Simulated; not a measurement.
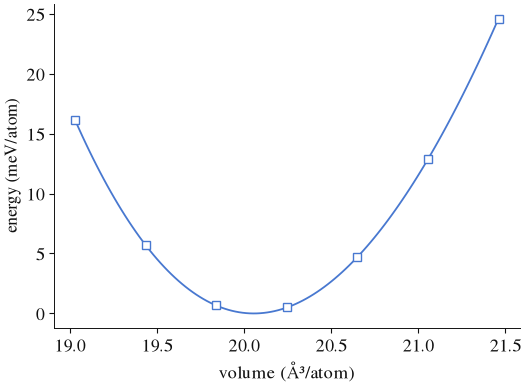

The picture above shows the energy against volume for AlP, space group F-43m (No. 216).

Structure:
```xyz
2
Lattice="0.0000 2.7255 2.7255 2.7255 0.0000 2.7255 2.7255 2.7255 0.0000" Properties=species:S:1:pos:R:3 pbc="T T T"
P     4.0882    4.0882    4.0882
Al    0.0000    0.0000    0.0000
```

Method: plane-wave DFT, no spin polarisation; energies at scaled volumes of the given cell, shape and fractions fixed, counted from the fit's minimum, third-order Birch-Murnaghan fit. Level: LDA.

- k mesh: 8×8×8
- occupations: Fermi–Dirac
- smearing width: 0.05 eV
- potentials: built-in PAW
- wave cutoff: 420 eV
- density cutoff: 1680 eV

This calculation gives: equilibrium volume 20.06 Å³/atom and bulk modulus 90.1 GPa.

Now P is replaced by As on all its sites, which gives AlAs in the same structure. Predict the effect.

The equilibrium volume rises from 20.06 to 22.30 Å³/atom (+11 %) and the bulk modulus falls from 90.1 to 75.5 GPa (−16 %).

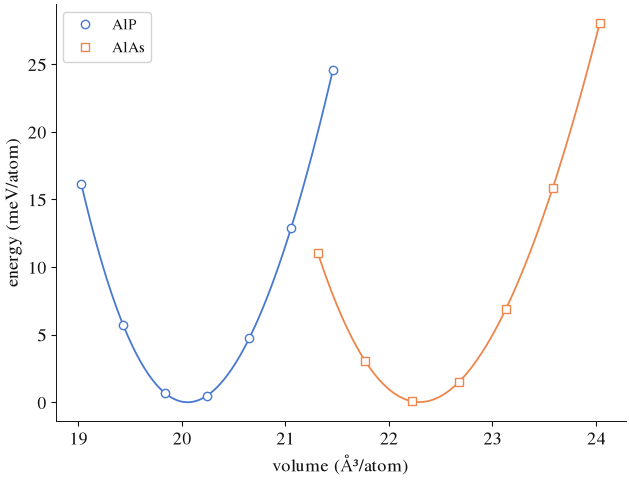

The two results together.

V0 and the bulk modulus come from third-order Birch–Murnaghan fits.

Of two timed runs behind this (LDA equation of state; inputs of 2 atoms), the shorter took 6.6 s of wall time and the longer 9.9 s, on one thread of Intel Xeon at 2.3 GHz. The hosts were shared with other jobs. The program was a development build.
